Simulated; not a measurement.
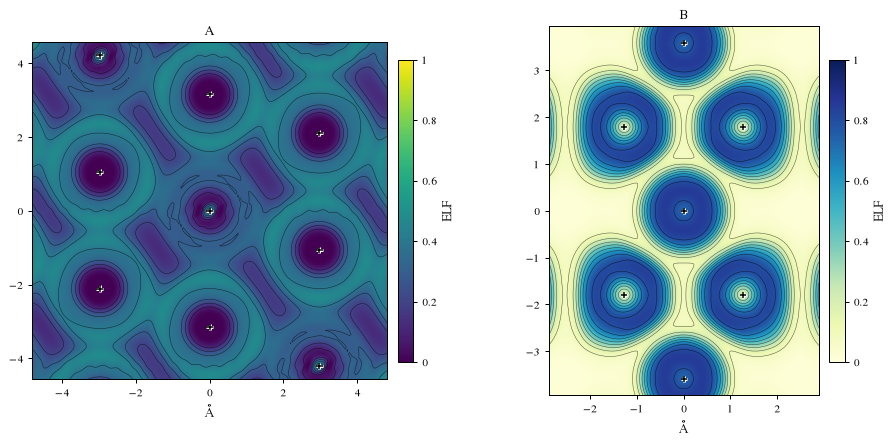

The ELF of 2 systems, each on a plane through atoms (crosses mark nuclei in the plane).

Theory: DFT PBE+D3(BJ), scalar-relativistic, plane waves, PAW.

System 1: GaSb3, the (11̄0) plane of the calculation cell. Space group Fm-3m; a cell that goes back to a database of computed crystals (as listed there, or changed since), not necessarily the ambient phase.

```
Ga Sb
1.0
     0.00000   -3.64789   -3.64789
    -3.64789    0.00000   -3.64789
     3.64789    3.64789   -7.29578
Ga Sb
2 6
Direct
  0.00000 0.00000 0.00000
  0.50000 0.50000 0.50000
  0.12500 0.12500 0.62500
  0.62500 0.62500 0.12500
  0.37500 0.37500 0.87500
  0.87500 0.87500 0.37500
  0.75000 0.75000 0.75000
  0.25000 0.25000 0.25000
```

System 2: HfO2, the (011) plane of the conventional cell. Space group Fm-3m.

### Match each panel to its system.

Panel A is system 1, GaSb3: the plane holds Ga and Sb. Sb–Sb (3.16 Å): the ELF is about 0.45 at the midpoint. Panel B is system 2, HfO2: the plane holds Hf and O. Hf–O (2.20 Å): the ELF peaks at about 0.85 in the valence shell of O, 0.6 Å from its nucleus, and drops to about 0.15 between the two atoms (no shared electron pair shows on this line).

Wall times: PBE+D3(BJ) cell relaxation (3 atoms), 2.6 s on 4 threads of Intel Xeon Platinum 8488C (Sapphire Rapids); PBE+D3(BJ) single point (8 atoms), 67 s on 2 threads of Intel Xeon 6975P-C (Granite Rapids). This isn't a like-for-like benchmark. The hosts were shared with other jobs. The program was a development build.
